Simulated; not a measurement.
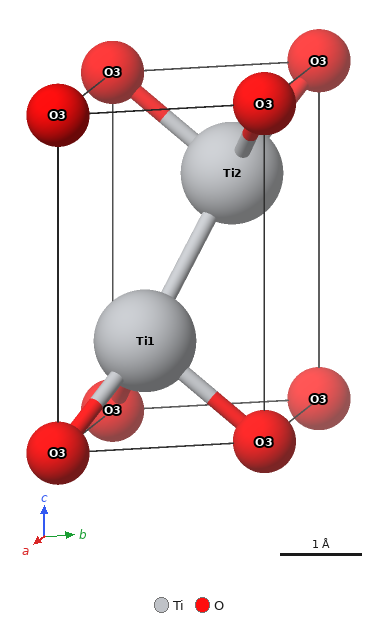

*The starting structure (ball-and-stick view of the cell of the calculation, seen slightly off an axis; atoms are numbered from 1 in the order of the input). An atom can appear more than once, as a periodic image.*

Geometry relaxation of Ti$_{2}$O (part 1 of 2)

Ti$_{2}$O (P-3m1, 3 atoms in the cell), computed with DFT, PBEsol, plane waves, PAW.

The structure derives from an entry of the Crystallography Open Database. The run did not end well. Figures and captions count atoms from 1; the log counts them from 0 in places.

Input file
```yaml
crystal:
  lattice:
    - [2.6524509294, 0.0, 0.0]
    - [-1.3262254647, 2.2970898871, 0.0]
    - [0.0, 0.0, 4.282044677]
  atoms:
    - { symbol: Ti, position: [0.6666666667, 0.3333333333, 0.27874] }
    - { symbol: Ti, position: [0.3333333333, 0.6666666667, 0.72126] }
    - { symbol: O, position: [0.0, 0.0, 0.0] }
  symmetry: { detect: false }
kpoints:
  mp_grid: { grid: [14, 14, 8] }
scf:
  occupations: { method: fermi_dirac, width: 0.05 }
hamiltonian:
  xc: pbesol
  pseudopotentials: { kind: paw }
output:
  forces: true
  stress: true
relax:
  f_tol: 0.01
  max_steps: 30
  cell: { stress_tol: 0.17, fix: [volume] }
```

Command:
```bash
dft run input.yaml --threads 1 --pin off --max-ram 3072MiB --backend cpu --events-out ev --progress --plain --runs-dir out
```

Log
```
the start keeps a symmetry that the run doesn't impose, so 3 atoms are moved at random by 1.00e-2 Å, to let the relaxation leave a saddle point. relax.escape_saddle: false keeps them in place
Engine: dft, x86_64-unknown-linux-gnu
Pseudopotentials: kind: paw
Pseudopotential: Ti, paw, valence charge 12, recommended cutoff 420 eV (normal), Ti.paw
Pseudopotential: O, paw, valence charge 6, recommended cutoff 420 eV (normal), O.paw
Functional definition: PBEsol
  exchange = pbesol_x
  correlation = pbesol_c
Crystal: 3 atoms, lattice volume = 26.090 Å³
Basis set: ecut = 420 eV, 537 PW (Γ), exchange–correlation on 36×36×60 points (8 copies of the dense FFT grid, shifted against one another)
Bands: 19, of which v1, the nominal top of the filled ones, is band 15 counted from 1 (14 counted from 0)
Symmetry: 1 space group operations
k-points: 788 of 1568 (time reversal used)
Non-local potential: Ti, projectors of the file, l = 0: 3, l = 1: 2, l = 2: 3, l = 3: 1
Non-local potential: O, projectors of the file, l = 0: 2, l = 1: 2, l = 2: 1
PAW form: soft (Blöchl's): semilocal exchange-correlation on the pseudo side does not see the compensation charge
PAW frozen core: Ti, regenerated for the run's functional, and the local potential with it (the file was generated under x = pbe(κ = 0.804, μ = 0.2195149727645171), c = pbe(β = 0.06672455060314922))
PAW frozen core: O, regenerated for the run's functional, and the local potential with it (the file was generated under x = pbe(κ = 0.804, μ = 0.2195149727645171), c = pbe(β = 0.06672455060314922))
PAW one-centre angular grid: Ti, 590 points (default); XC on 64 Gauss nodes
PAW one-centre angular grid: O, 110 points (default); XC on 64 Gauss nodes
Initial density: superposition of atomic densities (neutral atoms: chi_scale 0, normalization atom), corrected by the library's trained network
Initial wavefunctions: pseudopotential atomic-orbital guess
Functional: x = pbesol(κ = 0.804, μ = 0.12345679012345678), c = pbesol(β = 0.046)
SCF iter   1: F=—  HF=-5509.155834 eV  |F-HF|=—  |Δ(HF+E_count)|=         —  Δρ=2.23e-2  dr2=1.52e-1  ethr=1.77e-3  ⟨swp⟩=4.4  Hψ=57733  notcnv=0
preconditioner: auto → none  [metal: Δε(μ)=0.001 eV  Ē_g=21.322 eV  σ=0.050 eV  W_gap=0.01  n_scr=8 (ndim 8)  ℏωp=37.1 eV  f_vac=0.000  D(μ)=0.89/eV (n_scr^D=2)  sad-step TF]
SCF iter   2: F=—  HF=-5509.126701 eV  |F-HF|=—  |Δ(HF+E_count)|=   2.91e-2  Δρ=1.24e-2  dr2=6.07e-2  ethr=5.07e-4  ⟨swp⟩=2.0  Hψ=24261  notcnv=0
SCF iter   3: F=—  HF=-5509.110854 eV  |F-HF|=—  |Δ(HF+E_count)|=   1.58e-2  Δρ=3.01e-3  dr2=4.04e-3  ethr=2.02e-4  ⟨swp⟩=2.3  Hψ=24725  notcnv=0
SCF iter   4: F=—  HF=-5509.109886 eV  |F-HF|=—  |Δ(HF+E_count)|=   9.68e-4  Δρ=5.90e-4  dr2=7.73e-5  ethr=1.35e-5  ⟨swp⟩=2.0  Hψ=23552  notcnv=0
SCF iter   5: F=—  HF=-5509.109893 eV  |F-HF|=—  |Δ(HF+E_count)|=   7.65e-6  Δρ=1.68e-4  dr2=6.32e-6  ethr=2.58e-7  ⟨swp⟩=2.0  Hψ=24041  notcnv=0
SCF iter   6: F=—  HF=-5509.109894 eV  |F-HF|=—  |Δ(HF+E_count)|=   8.84e-7  Δρ=4.51e-5  dr2=2.76e-7  ethr=2.11e-8  ⟨swp⟩=2.0  Hψ=20565  notcnv=0
SCF iter   7: F=-5509.109894 eV  HF=-5509.109894 eV  |F-HF|=3.39e-9  |Δ(HF+E_count)|=   2.14e-7  Δρ=5.87e-6  dr2=4.82e-9  ethr=3.33e-10  ⟨swp⟩=4.0  Hψ=47780  notcnv=0
SCF 1 converged in 7 iterations: F = -5509.109894 eV  dr2 = 4.82e-9
  greatest PAW one-centre occupation: 0.999 electrons in one spin orbital (limit 2), on the Ti atom at site 0 (counted from 0), in its partial waves of l = 0
relax step   1: F+E_penalty+E_count = -5509.10989436 eV  Δ(F+E_penalty+E_count) = +0.000e0 eV  max|allowed force component| = 8.732e-1 eV/Å  Δτ_max = 0.0000 Å  P = +115.456 GPa  Ω = 26.090 Å³  fix = [volume]  reactions: volume +115.456 GPa  (7 SCF iters, dr2 threshold 1.00e-7 eV, accepted)
Basis set: ecut = 420 eV, 549 PW (Γ), exchange–correlation on 36×36×60 points (8 copies of the dense FFT grid, shifted against one another)
Initial density: handed on by an earlier stage of this run
Initial wavefunctions: those handed on with the density
iter 1 solved again at ethr=3.60e-5 eV; its pass at ethr=3.10e-3 eV (dr2=1.08e-2 eV) is discarded
SCF iter   1: F=—  HF=-5509.137532 eV  |F-HF|=—  |Δ(HF+E_count)|=         —  Δρ=5.13e-3  dr2=1.11e-2  ethr=3.60e-5  ⟨swp⟩=1.0  Hψ=99816  notcnv=0
preconditioner: auto → none  [metal: Δε(μ)=0.009 eV  Ē_g=21.390 eV  σ=0.050 eV  W_gap=0.04  n_scr=8 (ndim 8)  ℏωp=37.1 eV  f_vac=0.000  D(μ)=1.04/eV (n_scr^D=2)]
SCF iter   2: F=—  HF=-5509.135070 eV  |F-HF|=—  |Δ(HF+E_count)|=   2.46e-3  Δρ=1.51e-3  dr2=5.67e-4  ethr=3.60e-5  ⟨swp⟩=2.1  Hψ=24297  notcnv=0
SCF iter   3: F=—  HF=-5509.134890 eV  |F-HF|=—  |Δ(HF+E_count)|=   1.80e-4  Δρ=5.69e-4  dr2=4.94e-5  ethr=1.89e-6  ⟨swp⟩=2.0  Hψ=23651  notcnv=0
SCF iter   4: F=—  HF=-5509.134881 eV  |F-HF|=—  |Δ(HF+E_count)|=   9.22e-6  Δρ=2.23e-4  dr2=4.21e-6  ethr=1.65e-7  ⟨swp⟩=2.1  Hψ=18519  notcnv=0
iter 5 did not close the SCF: its close was put off for the readings that it lacked (scf_convergence_deferred on its scf_iter line)
SCF iter   5: F=-5509.134881 eV  HF=-5509.134881 eV  |F-HF|=1.62e-8  |Δ(HF+E_count)|=   4.14e-7  Δρ=4.10e-5  dr2=1.21e-7  ethr=1.40e-8  ⟨swp⟩=2.7  Hψ=22382  notcnv=0
SCF iter   6: F=-5509.134881 eV  HF=-5509.134881 eV  |F-HF|=1.37e-9  |Δ(HF+E_count)|=   3.86e-8  Δρ=5.83e-6  dr2=1.81e-9  ethr=4.05e-10  ⟨swp⟩=1.9  Hψ=47613  notcnv=0
SCF 2 converged in 6 iterations: F = -5509.134881 eV  dr2 = 1.81e-9
relax step   2: F+E_penalty+E_count = -5509.13488132 eV  Δ(F+E_penalty+E_count) = -2.499e-2 eV  max|allowed force component| = 1.265e-1 eV/Å  Δτ_max = 0.0127 Å  P = +116.044 GPa  Ω = 26.090 Å³  energy of the carried Pulay correction = -3.862e-17 eV  fix = [volume]  reactions: volume +116.044 GPa  (6 SCF iters, dr2 threshold 3.00e-7 eV, accepted)
Basis set: ecut = 420 eV, 545 PW (Γ), exchange–correlation on 36×36×60 points (8 copies of the dense FFT grid, shifted against one another)
iter 1 solved again at ethr=1.10e-7 eV; its pass at ethr=3.10e-3 eV (dr2=3.29e-5 eV) is discarded
SCF iter   1: F=—  HF=-5509.135548 eV  |F-HF|=—  |Δ(HF+E_count)|=         —  Δρ=4.08e-4  dr2=3.28e-5  ethr=1.10e-7  ⟨swp⟩=2.3  Hψ=95247  notcnv=0
preconditioner: auto → none  [metal: Δε(μ)=0.009 eV  Ē_g=21.372 eV  σ=0.050 eV  W_gap=0.04  n_scr=8 (ndim 8)  ℏωp=37.1 eV  f_vac=0.000  D(μ)=1.03/eV (n_scr^D=2)]
SCF iter   2: F=—  HF=-5509.135537 eV  |F-HF|=—  |Δ(HF+E_count)|=   1.12e-5  Δρ=1.71e-4  dr2=3.36e-6  ethr=1.09e-7  ⟨swp⟩=2.3  Hψ=22670  notcnv=0
SCF iter   3: F=—  HF=-5509.135536 eV  |F-HF|=—  |Δ(HF+E_count)|=   7.30e-7  Δρ=7.11e-5  dr2=5.67e-7  ethr=1.12e-8  ⟨swp⟩=2.0  Hψ=23109  notcnv=0
iter 4 did not close the SCF: its close was put off for the readings that it lacked (scf_convergence_deferred on its scf_iter line)
SCF iter   4: F=-5509.135536 eV  HF=-5509.135536 eV  |F-HF|=1.05e-9  |Δ(HF+E_count)|=   7.57e-8  Δρ=1.51e-5  dr2=1.42e-8  ethr=1.89e-9  ⟨swp⟩=2.7  Hψ=23459  notcnv=0
iter 5 did not close the SCF: its close was put off for the readings that it lacked (scf_convergence_deferred on its scf_iter line)
SCF iter   5: F=-5509.135536 eV  HF=-5509.135536 eV  |F-HF|=1.40e-10  |Δ(HF+E_count)|=   3.09e-9  Δρ=2.21e-6  dr2=4.67e-10  ethr=4.73e-11  ⟨swp⟩=2.9  Hψ=23879  notcnv=0
SCF iter   6: F=-5509.135536 eV  HF=-5509.135536 eV  |F-HF|=2.73e-12  |Δ(HF+E_count)|=  1.73e-11  Δρ=3.84e-7  dr2=1.21e-11  ethr=1.56e-12  ⟨swp⟩=1.0  Hψ=39661  notcnv=0
SCF 3 converged in 6 iterations: F = -5509.135536 eV  dr2 = 1.21e-11
relax step   3: F+E_penalty+E_count = -5509.13553592 eV  Δ(F+E_penalty+E_count) = -6.546e-4 eV  max|allowed force component| = 7.187e-2 eV/Å  Δτ_max = 0.0023 Å  P = +116.075 GPa  Ω = 26.090 Å³  fix = [volume]  reactions: volume +116.075 GPa  (6 SCF iters, dr2 threshold 3.00e-7 eV, accepted)
Basis set: ecut = 420 eV, 543 PW (Γ), exchange–correlation on 36×36×60 points (8 copies of the dense FFT grid, shifted against one another)
iter 1 solved again at ethr=1.74e-7 eV; its pass at ethr=3.10e-3 eV (dr2=5.22e-5 eV) is discarded
SCF iter   1: F=—  HF=-5509.135875 eV  |F-HF|=—  |Δ(HF+E_count)|=         —  Δρ=5.50e-4  dr2=5.27e-5  ethr=1.74e-7  ⟨swp⟩=2.1  Hψ=95450  notcnv=0
preconditioner: auto → none  [metal: Δε(μ)=0.017 eV  Ē_g=21.374 eV  σ=0.050 eV  W_gap=0.09  n_scr=8 (ndim 8)  ℏωp=37.1 eV  f_vac=0.000  D(μ)=1.03/eV (n_scr^D=2)]
SCF iter   2: F=—  HF=-5509.135857 eV  |F-HF|=—  |Δ(HF+E_count)|=   1.79e-5  Δρ=2.32e-4  dr2=5.89e-6  ethr=1.74e-7  ⟨swp⟩=2.4  Hψ=22870  notcnv=0
SCF iter   3: F=—  HF=-5509.135856 eV  |F-HF|=—  |Δ(HF+E_count)|=   1.27e-6  Δρ=9.00e-5  dr2=1.07e-6  ethr=1.96e-8  ⟨swp⟩=2.0  Hψ=23088  notcnv=0
iter 4 did not close the SCF: its close was put off for the readings that it lacked (scf_convergence_deferred on its scf_iter line)
SCF iter   4: F=-5509.135855 eV  HF=-5509.135855 eV  |F-HF|=1.89e-9  |Δ(HF+E_count)|=   1.85e-7  Δρ=2.00e-5  dr2=2.44e-8  ethr=3.58e-9  ⟨swp⟩=2.6  Hψ=23658  notcnv=0
iter 5 did not close the SCF: its close was put off for the readings that it lacked (scf_convergence_deferred on its scf_iter line)
SCF iter   5: F=-5509.135855 eV  HF=-5509.135855 eV  |F-HF|=1.54e-10  |Δ(HF+E_count)|=   5.02e-9  Δρ=2.53e-6  dr2=6.07e-10  ethr=8.13e-11  ⟨swp⟩=2.4  Hψ=20469  notcnv=0
SCF iter   6: F=-5509.135855 eV  HF=-5509.135855 eV  |F-HF|=1.82e-12  |Δ(HF+E_count)|=  2.27e-11  Δρ=4.71e-7  dr2=1.68e-11  ethr=2.02e-12  ⟨swp⟩=1.0  Hψ=42574  notcnv=0
SCF 4 converged in 6 iterations: F = -5509.135855 eV  dr2 = 1.68e-11
  greatest PAW one-centre occupation: 0.999 electrons in one spin orbital (limit 2), on the Ti atom at site 1 (counted from 0), in its partial waves of l = 0
relax step   4: F+E_penalty+E_count = -5509.13585549 eV  Δ(F+E_penalty+E_count) = -3.196e-4 eV  max|allowed force component| = 7.155e-4 eV/Å  Δτ_max = 0.0030 Å  P = +116.116 GPa  Ω = 26.090 Å³  fix = [volume]  reactions: volume +116.116 GPa  (6 SCF iters, dr2 threshold 3.00e-7 eV, accepted)
iter 1 solved again at ethr=2.20e-10 eV; its pass at ethr=3.10e-3 eV (dr2=6.61e-8 eV) is discarded
SCF iter   1: F=—  HF=-5509.135859 eV  |F-HF|=—  |Δ(HF+E_count)|=         —  Δρ=1.97e-5  dr2=6.37e-8  ethr=2.20e-10  ⟨swp⟩=2.1  Hψ=96571  notcnv=0
preconditioner: auto → none  [metal: Δε(μ)=0.014 eV  Ē_g=21.373 eV  σ=0.050 eV  W_gap=0.07  n_scr=8 (ndim 8)  ℏωp=37.1 eV  f_vac=0.000  D(μ)=1.03/eV (n_scr^D=2)]
SCF iter   2: F=—  HF=-5509.135856 eV  |F-HF|=—  |Δ(HF+E_count)|=   2.70e-6  Δρ=8.21e-6  dr2=7.83e-9  ethr=2.12e-10  ⟨swp⟩=2.4  Hψ=23290  notcnv=0
SCF iter   3: F=—  HF=-5509.135856 eV  |F-HF|=—  |Δ(HF+E_count)|=   1.22e-9  Δρ=2.57e-6  dr2=1.93e-9  ethr=2.61e-11  ⟨swp⟩=2.0  Hψ=22743  notcnv=0
iter 4 did not close the SCF: its close was put off for the readings that it lacked (scf_convergence_deferred on its scf_iter line)
SCF iter   4: F=-5509.135856 eV  HF=-5509.135856 eV  |F-HF|=0.00e0  |Δ(HF+E_count)|=  4.93e-10  Δρ=8.08e-7  dr2=4.31e-11  ethr=6.43e-12  ⟨swp⟩=2.0  Hψ=22709  notcnv=0
iter 5 did not close the SCF: its close was put off for the readings that it lacked (scf_convergence_deferred on its scf_iter line)
SCF iter   5: F=-5509.135856 eV  HF=-5509.135856 eV  |F-HF|=1.82e-12  |Δ(HF+E_count)|=  5.46e-12  Δρ=1.40e-7  dr2=2.03e-12  ethr=1.00e-12  ⟨swp⟩=1.0  Hψ=14974  notcnv=0
SCF iter   6: F=-5509.135856 eV  HF=-5509.135856 eV  |F-HF|=0.00e0  |Δ(HF+E_count)|=    0.00e0  Δρ=2.82e-8  dr2=7.62e-14  ethr=1.00e-12  ⟨swp⟩=2.0  Hψ=35419  notcnv=0
SCF 5 converged in 6 iterations: F = -5509.135856 eV  dr2 = 7.62e-14
relax step   5: F+E_penalty+E_count = -5509.13585628 eV  Δ(F+E_penalty+E_count) = -7.893e-7 eV  max|allowed force component| = 1.484e-3 eV/Å  Δτ_max = 0.0000 Å  P = +116.117 GPa  Ω = 26.090 Å³  energy of the carried Pulay correction = -1.287e-17 eV  fix = [volume]  reactions: volume +116.117 GPa  (6 SCF iters, accepted)
iter 1 solved again at ethr=8.45e-10 eV; its pass at ethr=3.10e-3 eV (dr2=2.54e-7 eV) is discarded
SCF iter   1: F=—  HF=-5509.135860 eV  |F-HF|=—  |Δ(HF+E_count)|=         —  Δρ=4.12e-5  dr2=2.30e-7  ethr=8.45e-10  ⟨swp⟩=2.1  Hψ=96802  notcnv=0
preconditioner: auto → none  [metal: Δε(μ)=0.010 eV  Ē_g=21.373 eV  σ=0.050 eV  W_gap=0.05  n_scr=8 (ndim 8)  ℏωp=37.1 eV  f_vac=0.000  D(μ)=1.03/eV (n_scr^D=2)]
SCF iter   2: F=—  HF=-5509.135858 eV  |F-HF|=—  |Δ(HF+E_count)|=   2.77e-6  Δρ=1.89e-5  dr2=3.37e-8  ethr=7.68e-10  ⟨swp⟩=2.8  Hψ=23812  notcnv=0
SCF iter   3: F=—  HF=-5509.135858 eV  |F-HF|=—  |Δ(HF+E_count)|=   1.86e-9  Δρ=5.14e-6  dr2=8.44e-9  ethr=1.12e-10  ⟨swp⟩=2.3  Hψ=23093  notcnv=0
iter 4 did not close the SCF: its close was put off for the readings that it lacked (scf_convergence_deferred on its scf_iter line)
SCF iter   4: F=-5509.135858 eV  HF=-5509.135858 eV  |F-HF|=1.09e-11  |Δ(HF+E_count)|=   2.19e-9  Δρ=1.41e-6  dr2=1.49e-10  ethr=2.81e-11  ⟨swp⟩=2.0  Hψ=22876  notcnv=0
iter 5 did not close the SCF: its close was put off for the readings that it lacked (scf_convergence_deferred on its scf_iter line)
SCF iter   5: F=-5509.135858 eV  HF=-5509.135858 eV  |F-HF|=0.00e0  |Δ(HF+E_count)|=  1.64e-11  Δρ=2.70e-7  dr2=5.50e-12  ethr=1.00e-12  ⟨swp⟩=2.0  Hψ=19465  notcnv=0
SCF iter   6: F=-5509.135858 eV  HF=-5509.135858 eV  |F-HF|=9.09e-13  |Δ(HF+E_count)|=  9.09e-13  Δρ=4.70e-8  dr2=1.94e-13  ethr=1.00e-12  ⟨swp⟩=2.0  Hψ=37290  notcnv=0
SCF 6 converged in 6 iterations: F = -5509.135858 eV  dr2 = 1.94e-13
relax step   6: F+E_penalty+E_count = -5509.13585768 eV  Δ(F+E_penalty+E_count) = -1.394e-6 eV  max|allowed force component| = 2.374e-3 eV/Å  Δτ_max = 0.0002 Å  P = +116.116 GPa  Ω = 26.090 Å³  energy of the carried Pulay correction = -1.287e-17 eV  fix = [volume]  reactions: volume +116.116 GPa  (6 SCF iters, accepted)
Basis set: ecut = 420 eV, 541 PW (Γ), exchange–correlation on 36×36×60 points (8 copies of the dense FFT grid, shifted against one another)
iter 1 solved again at ethr=8.19e-9 eV; its pass at ethr=3.10e-3 eV (dr2=2.46e-6 eV) is discarded
```

Run time: the run behind this (3 atoms in its input) was stopped at its time limit after 2 min of wall time on one thread of AMD EPYC 9R45 (Zen 5), with a peak memory of 0.79 GiB. The host was shared with other jobs. The program was a development build.
